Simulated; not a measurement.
```yaml
crystal:
  lattice:
    - [3.81100, 0.00000, 0.00000]
    - [-1.90550, 3.30042, 0.00000]
    - [0.00000, 0.00000, 6.13600]
  atoms:
    - { symbol: Sn, position: [0.00000, 0.00000, 0.00000] }
    - { symbol: Se, position: [0.66667, 0.33333, 0.75100] }
    - { symbol: Se, position: [0.33333, 0.66667, 0.24900] }
```

Space group P-3m1; not relaxed (largest force 0.8 eV/Å); computed pressure about 6 GPa in this cell.

Level of theory: Kohn-Sham DFT of a periodic cell, PBE, built-in PAW.

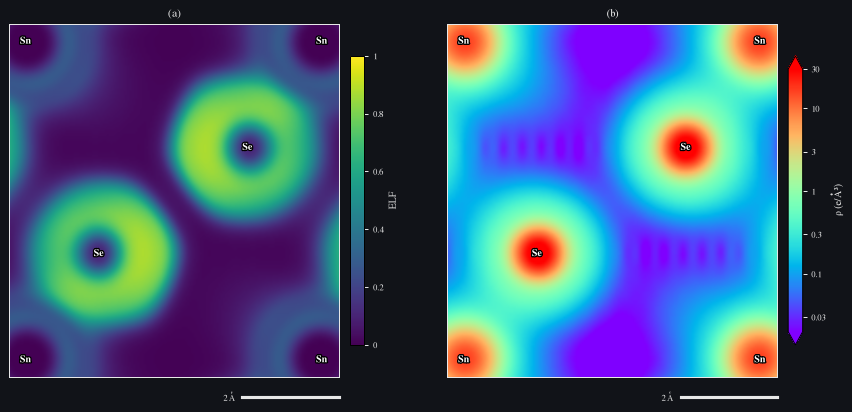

SnSe2. (a) electron localisation function; (b) valence pseudo-density on the (110) plane of the conventional cell.

Core electrons are frozen (PAW), and the valence fields are smoothed inside the atomic spheres.

Question: Interpret the plot.

Answer:
- Atoms in the plane: Sn and Se.
- Sn–Se (2.68 Å): ρ at the midpoint is about 0.41 e/Å³; the ELF is about 0.60 at the midpoint.
- Between the atoms the lowest density in this plane is 0.008 e/Å³.
- The ELF also peaks beside Se, away from the bonds: lone-pair regions.

Question: Metal or insulator at this level of theory?

Answer: It is gapped, with a Kohn–Sham gap of 0.81 eV at the computed k-points, an upper bound to the gap of this method.

Cost: the PBE single point behind this (3 atoms in its input) needed 5.9 s of wall time on 2 threads of Intel Xeon at 2.5 GHz (Skylake/Cascade Lake), with a peak memory of 0.43 GiB. The command was `dft run input.yaml --threads 2 --pin off --max-ram 5632MiB --backend cpu --events-out ev --progress --plain --runs-dir out`. The host was shared, so the time is rough. The program was a development build.
